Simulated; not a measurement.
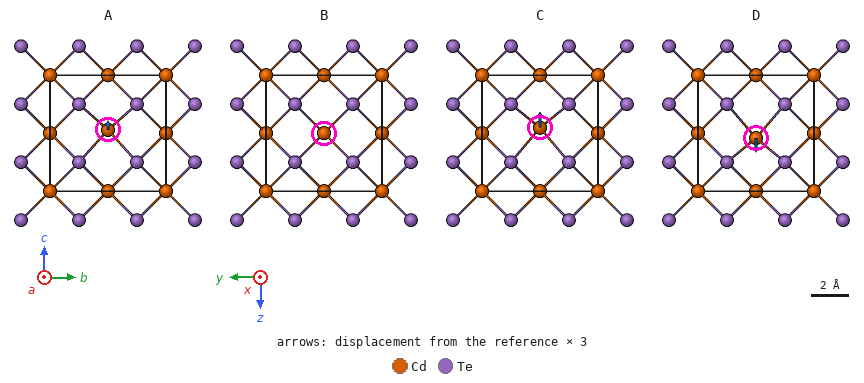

A scan of crystalline CdTe (F-43m): a Cd atom (one in each cell of 8 atoms) is moved along Cartesian [0 0 1], all else fixed. The picture is a ball-and-stick view of the cell of the calculation, seen along the a axis. The ringed atoms are those of the scanned coordinate. Blue arrows: displacements from the reference.

Level of theory: DFT LDA, scalar-relativistic, plane waves, PAW. Settings: plane-wave cutoff 420 eV; k-point mesh 4 × 4 × 4; occupations gaussian; smearing width 0.05 eV; no spin polarisation. Energies (free energies at the smearing named) are counted from the cell as listed in its source, which wasn't relaxed.

**Order these geometries by energy, lowest first.**

Lowest first: B (the displacement 0.00 Å, 0.0 meV/cell), A (the displacement −0.18 Å, 82.9 meV/cell), D (the displacement 0.27 Å, 185.1 meV/cell), C (the displacement −0.30 Å, 227.8 meV/cell). Over the whole scan: of the computed points the lowest is at the displacement 0.00 Å, 0.0 meV/cell. The curvature at zero is about 5.1 eV/Å². The well is symmetric. At the highest point the shortest interatomic distance is 2.61 Å, against 2.78 Å in the reference. The distortion takes the space group from F-43m to Cmm2.

Time and hardware: 10 of the runs behind this (LDA single point; inputs of 8 atoms) needed 12 to 29 s of wall time each (median 20 s), on 2 threads of Arm Neoverse V1. Launch command: `dft run input.yaml --threads 2 --pin off --max-ram 5120MiB --backend cpu --events-out ev --progress --plain --runs-dir out`. The hosts were shared, so the times are rough. The program was a development build.
